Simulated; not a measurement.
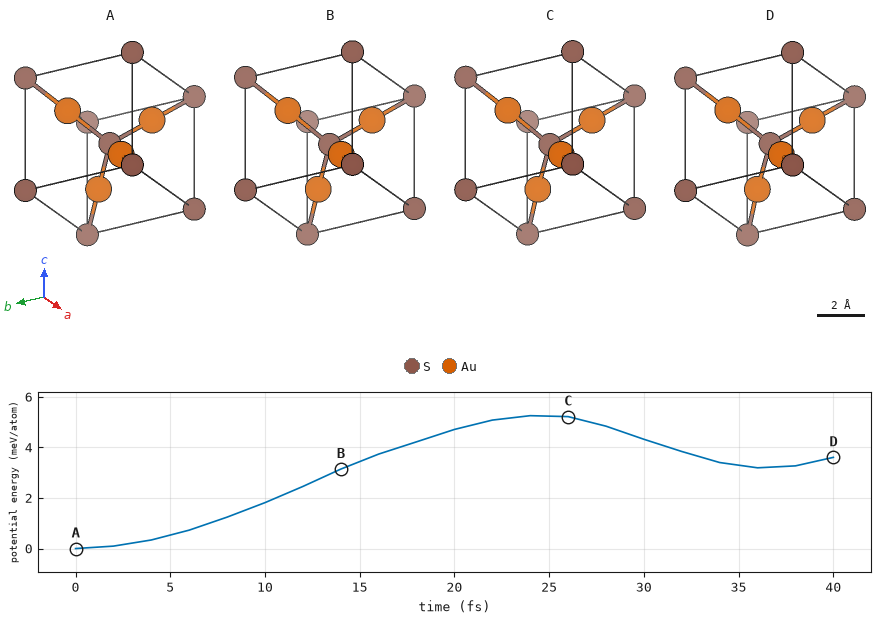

First-principles dynamics of a 6-atom cell of Au₂S (built on the measured structure type), 40 fs long. Frames (A at 0 fs, B at 14 fs, C at 26 fs, D at 40 fs) and the history of the run. The picture is a ball-and-stick view of the simulation cell, seen from a free direction. Bonds to atoms that aren't drawn are left out.

The calculation used DFT, r2SCAN, plane waves, PAW. Set-up: plane-wave cutoff 500 eV; k-point mesh 4 × 4 × 4; Fermi-Dirac smearing 0.02 eV; Langevin thermostat (NVT); set temperature 100 K; time step 2 fs.

The input:
```yaml
crystal:
  lattice:
    - [5.2798264155, 0.0, 0.0]
    - [0.0, 5.2798264155, 0.0]
    - [0.0, 0.0, 5.2798264155]
  atoms:
    - { symbol: S, position: [0.0, 0.0, 0.0] }
    - { symbol: S, position: [0.5, 0.5, 0.5] }
    - { symbol: Au, position: [0.25, 0.25, 0.25] }
    - { symbol: Au, position: [0.25, 0.75, 0.75] }
    - { symbol: Au, position: [0.75, 0.75, 0.25] }
    - { symbol: Au, position: [0.75, 0.25, 0.75] }
kpoints:
  mp_grid: { grid: [4, 4, 4] }
hamiltonian:
  xc: r2scan
scf:
  occupations: { method: fermi_dirac, width: 0.02 }
md:
  ensemble: nvt_langevin
  temperature: 100
  timestep: 2.0
  n_steps: 20
  initial_velocities: maxwell_boltzmann
  seed: 1188
```

Launched with:
```bash
dft run input.yaml --threads 4 --pin off --max-ram 4608MiB --backend cpu --events-out ev --progress --plain --runs-dir out
```

### What happens in this trajectory?

Root-mean-square distances from the starting positions over the second half, with the common drift of all atoms taken out: S 0.03 Å, Au 0.03 Å. The run lasts only 40 fs, too short to tell vibration from diffusion. The mean temperature in the second half is 81 K (standard deviation 21 K). The potential energy in the second half lies on average 4.3 meV per atom above the first frame.

The r2SCAN dynamics run behind this (6 atoms in its input) took 6.2 min (wall time) on 4 threads of Arm Neoverse N1, with a peak memory of 1 GiB. The host was shared, and the program was a development build.
